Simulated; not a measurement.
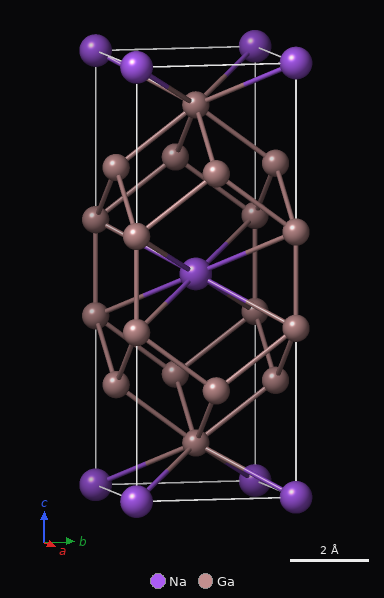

The image is a ball-and-stick drawing of a crystal, viewed slightly off an axis. Atoms at the boundary of the conventional unit cell (the box) are drawn once for each face, edge or corner they touch.

NaGa₄, space group I4/mmm (No. 139), a = 4.273 Å, b = 4.273 Å, c = 11.336 Å, α = 90.00°, β = 90.00°, γ = 90.00°. The structure comes from a structure as deposited in the Crystallography Open Database. Earlier steps of the study may have refined or changed the cell and positions. An electronic-structure calculation with the program was run on it.

This one geometry was computed with an electronic-structure code (DFT, plane waves, PAW) at four levels of theory: r2SCAN, LDA, PBE and PBE with spin-orbit coupling.

Which level gives the highest pressure at this volume, and what does that say about its equilibrium volume?

Answer. Highest: PBE (0.0 GPa) and PBE with spin-orbit coupling (0.0 GPa), which points to the largest equilibrium volume. Lowest, with the smallest volume: LDA (-4.4 GPa). Levels within 0.5 GPa of each other can't be told apart.

How does the band gap change with the level of theory?

Answer. All levels give a metal.

Collect the results in a table.

Answer.
| level | cutoff (eV) | k-mesh of the run's cell | gap (eV) | pressure (GPa) |
| --- | --- | --- | --- | --- |
| r2SCAN | 500 | 12×12×12 | metal | -2.6 |
| LDA | 420 | 12×12×12 | metal | -4.4 |
| PBE | 420 | 12×12×12 | metal | 0.0 |
| PBE with spin-orbit coupling | 420 | 12×12×12 | metal | 0.0 |

Gaps are taken on the k-mesh or band path of each run.

Wall-clock times with 5 atoms in the input: LDA single point, 2.1 min; PBE single point, 2.2 min; r2SCAN single point, 3.7 min; PBE single point with spin-orbit coupling, 6.3 min. They ran on one thread (processor not recorded). This isn't a like-for-like benchmark. The program was a development build.
